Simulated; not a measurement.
Input structure:

```
Hf S
1.0
     5.14253    0.00000    0.00000
     0.00000    3.60870    0.00000
    -1.19450    0.00000   10.17739
Hf S
2 6
Direct
  0.28504 0.75000 0.65079
  0.71496 0.25000 0.34921
  0.87704 0.75000 0.17922
  0.12296 0.25000 0.82078
  0.23796 0.25000 0.44837
  0.76204 0.75000 0.55163
  0.52686 0.25000 0.82055
  0.47314 0.75000 0.17945
```

What does this file describe?

Chemical formula HfS₃. The structure has P2_1/m (No. 11) symmetry and a primitive monoclinic lattice. Cell content 2 Hf, 6 S; Z = 2. Hf is linked to eight S at 2.71 to 2.76 Å. S takes three kinds of site: 2e with two Hf and one S in a trigonal pyramidal arrangement (2.71 Å to Hf, 2.08 Å to S); 2e with four Hf at 2.74 to 2.76 Å; 2e with two Hf and one S in a trigonal pyramidal arrangement (2.71 Å to Hf, 2.08 Å to S). Some metal-metal contacts may not be counted. The contacts within bonding distance build HfS3 layers parallel to (001).

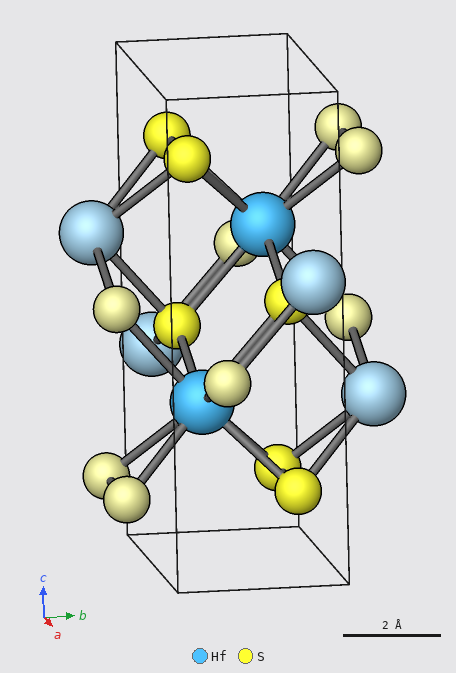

The structure above is drawn in ball-and-stick style and viewed slightly off an axis. The wireframe shows the conventional unit cell. Atoms outside the box are added where they are bonded to one inside, in fainter colours.

The structure was taken from a structure listed in the Materials Project. The cell was then strained or its atoms displaced on purpose. The program was used for an electronic-structure calculation on it.

At this level of theory the cell isn't at rest (stretched, at -8 GPa and forces up to 1.2 eV/Å), so its distances can differ from those at equilibrium, the more so the softer the solid.

Run time: the r2SCAN single point behind this (8 atoms in its input) took 83 s of wall time on 2 threads of Intel Xeon at 2.5 GHz (Skylake/Cascade Lake), with a peak memory of 1.2 GiB. Launch command: `dft run input.yaml --threads 2 --pin off --max-ram 5120MiB --backend cpu --events-out ev --progress --plain --runs-dir out`. The host was shared, so the time is rough. The program was a development build.
